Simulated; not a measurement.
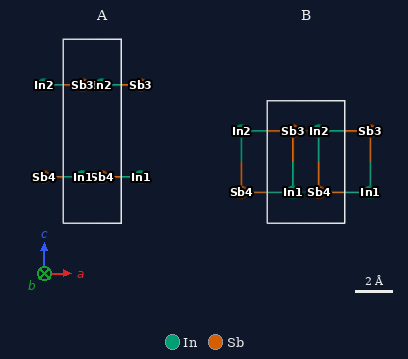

Two geometries of crystalline InSb (a generated structure, set up in P6_3/mmc) (coarse preliminary run), drawn at one scale. One is the start of a relaxation, the other its converged end. Style: ball-and-stick. Shown: the cell of the calculation, along the b axis.

All numbers below come from an electronic-structure code, DFT r2SCAN, scalar-relativistic, plane waves, PAW. Settings: plane-wave cutoff 500 eV; k-point mesh 6 × 6 × 2; occupations gaussian; smearing width 0.1 eV; no spin polarisation; cell and atoms relaxed; force threshold 0.05 eV/Å; at most 60 steps.

**Which one is relaxed?**

Structure B is the relaxed one. Case: B → In, N → Sb on all its sites, cell and atoms relaxed. Over 14 accepted moves (16 points after the start) the energy falls by 4942 meV per atom. All forces vanish by symmetry, so only the cell relaxes. Pressure: 91.04 GPa at the start and −0.01 GPa at the end. At 2 points the geometry stayed and the basis and grid were re-selected for the new cell (energy shift of 29.5 meV per atom at most each time). No atom moves by more than 0.005 Å relative to the cell. The volume changes by +18.7 %, with a = b 3.669 → 4.898 Å (+33.5 %), c 10.085 → 6.719 Å (−33.4 %). Among the contacts that change: In1–Sb3 5.043 → 3.360 Å, In1–Sb4 2.118 → 2.828 Å. New near contacts form, among them: In1–Sb3 (5.04 → 3.36 Å), In2–Sb4 (5.04 → 3.36 Å). The space group stays P6_3/mmc (No. 194). Cost: 2.8 min on 1 thread of Arm Neoverse V1, on a shared host, peak memory 0.69 GiB.
